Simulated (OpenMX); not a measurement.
# A series of single points on InAs

System: InAs (P6₃mc, 4 atoms in the cell).
Method: Kohn-Sham DFT of a periodic cell, LDA, OpenMX 2013 LDA set, no spin polarisation (OpenMX 3.8.5).

The 7 runs differ only in the geometry, by an even scaling of the cell at fixed fractional positions. The structure derives from a Materials Project entry.

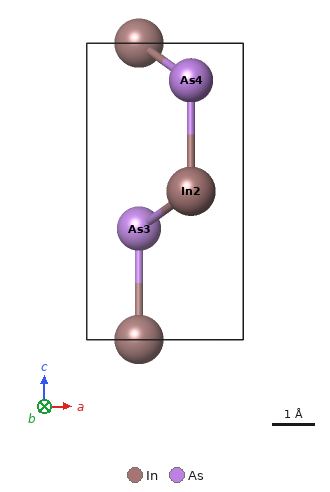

Figure 1. The structure of run 4 (ball-and-stick view of the cell of the calculation, along the b axis; atoms are numbered from 1 in the order of the input). An atom can appear more than once, as a periodic image.

### Input of run 4
```
System.CurrrentDirectory             ./
System.Name                          InAs
DATA.PATH                            ./DFT_DATA13
level.of.stdout                      1
level.of.fileout                     0
Species.Number                       2
<Definition.of.Atomic.Species
  In  In7.0-s3p2d2           In_CA13
  As  As7.0-s3p2d2           As_CA13
Definition.of.Atomic.Species>

Atoms.Number                         4
Atoms.SpeciesAndCoordinates.Unit     FRAC
<Atoms.SpeciesAndCoordinates
    1  In    0.3333333333    0.6666666667    0.0005881400   6.500  6.500
    2  In    0.6666666667    0.3333333333    0.5005881400   6.500  6.500
    3  As    0.3333333333    0.6666666667    0.3749118600   7.500  7.500
    4  As    0.6666666667    0.3333333333    0.8749118600   7.500  7.500
Atoms.SpeciesAndCoordinates>

Atoms.UnitVectors.Unit               Ang
<Atoms.UnitVectors
     4.3113997005    0.0000000000    0.0000000000
    -2.1556998503    3.7337816665    0.0000000000
     0.0000000000    0.0000000000    7.0887855800
Atoms.UnitVectors>

scf.XcType                           LDA
scf.SpinPolarization                 off
scf.ElectronicTemperature            580.226
scf.energycutoff                     500.0
scf.maxIter                          100
scf.EigenvalueSolver                 band
scf.Kgrid                            7 7 5
scf.Mixing.Type                      rmm-diisk
scf.Init.Mixing.Weight               0.05
scf.Min.Mixing.Weight                0.001
scf.Max.Mixing.Weight                0.3
scf.Mixing.History                   25
scf.Mixing.StartPulay                8
scf.criterion                        1.0e-8
scf.stress.tensor                    on
MD.Type                              nomd
Band.dispersion                      on
Band.Nkpath                          9
<Band.kpath
   17   0.000000  0.000000  0.000000    0.500000  0.000000  0.000000  G M
   10   0.500000  0.000000  0.000000    0.333333  0.333333  0.000000  M K
   20   0.333333  0.333333  0.000000    0.000000  0.000000  0.000000  K G
    9   0.000000  0.000000  0.000000    0.000000  0.000000  0.500000  G A
   17   0.000000  0.000000  0.500000    0.500000  0.000000  0.500000  A L
   10   0.500000  0.000000  0.500000    0.333333  0.333333  0.500000  L H
   20   0.333333  0.333333  0.500000    0.000000  0.000000  0.500000  H A
    9   0.500000  0.000000  0.500000    0.500000  0.000000  0.000000  L M
    9   0.333333  0.333333  0.000000    0.333333  0.333333  0.500000  K H
Band.kpath>
```

Command:
```bash
openmx InAs.dat -nt 1 > InAs.std
```

Lattice vectors (Å) and fractional positions of run 4:
```
   4.311400    0.000000    0.000000
  -2.155700    3.733782    0.000000
   0.000000    0.000000    7.088786
In  0.333333  0.666667  0.000588
In  0.666667  0.333333  0.500588
As  0.333333  0.666667  0.374912
As  0.666667  0.333333  0.874912
```

Run 2 has the same physical settings and fractional positions; its lattice vectors (Å) are:
```
   4.253130    0.000000    0.000000
  -2.126565    3.683319    0.000000
   0.000000    0.000000    6.992979
```

### Results, with one run withheld

| run | volume per atom (Å³) | free energy per atom, from the lowest run given (meV) |
| --- | --- | --- |
| 1 | 26.817 | 16.79 |
| 2 | 27.387 | ? |
| 3 | 27.958 | 1.17 |
| 4 | 28.529 | 0.00 |
| 5 | 29.099 | 2.88 |
| 6 | 29.670 | 9.24 |
| 7 | 30.240 | 18.57 |

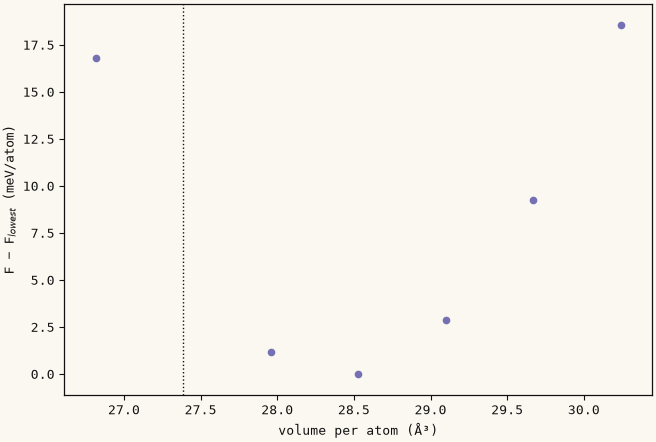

Figure 2. Free energy per atom of the runs given; the dotted line marks run 2.

What should run 2 give?

A cubic polynomial in V^(−2/3) (the Birch–Murnaghan form), fitted to the 6 runs given, misses them by at most 0.06 meV per atom. With x = V^(−2/3) − 0.10672 Å⁻², it reads F = 0.46299 − 1407.6 x + 9.5651e+05 x² + 2.5221e+06 x³ (meV per atom). At run 2 it gives 6.54 meV per atom, and the run itself gives 6.57. The fit has its minimum at 28.390 Å³ per atom, where V d²F/dV² gives 55.7 GPa. Cell shape and fractional positions are held, so this is the stiffness under even scaling; the relaxed bulk modulus wasn't computed.

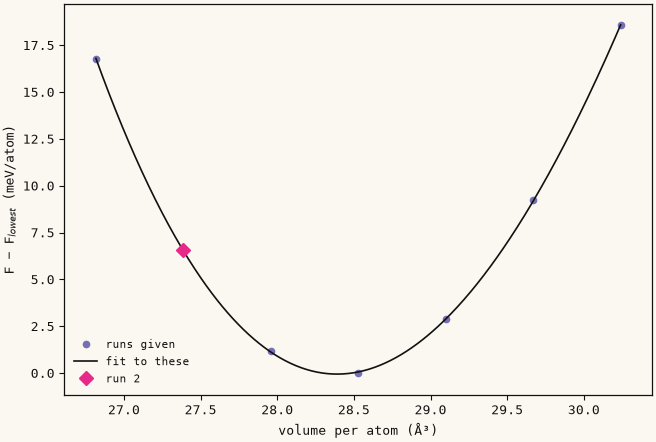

Figure 3. The fit and the withheld run.

### Some lines of the output (run 2)
```
[...]
  Cell_Volume =    739.276305035691 (Bohr^3)
        Total energy (Hartree) at MD = 1
   kloop=0
   kloop=1
   kloop=122
```

Notes: Points of doubt noted for this run: few d functions beyond semicore. With a small basis of atomic orbitals these values can differ much from converged plane-wave results.

Wall time of the runs with 4 atoms in the input: LDA single point (6 runs), 1.7 to 2.3 min each; LDA band structure, 2 min. They ran on one thread of Intel Xeon 6975P-C (Granite Rapids). The times give a sense of scale, and aren't a controlled comparison. The hosts were shared, so the times are rough.
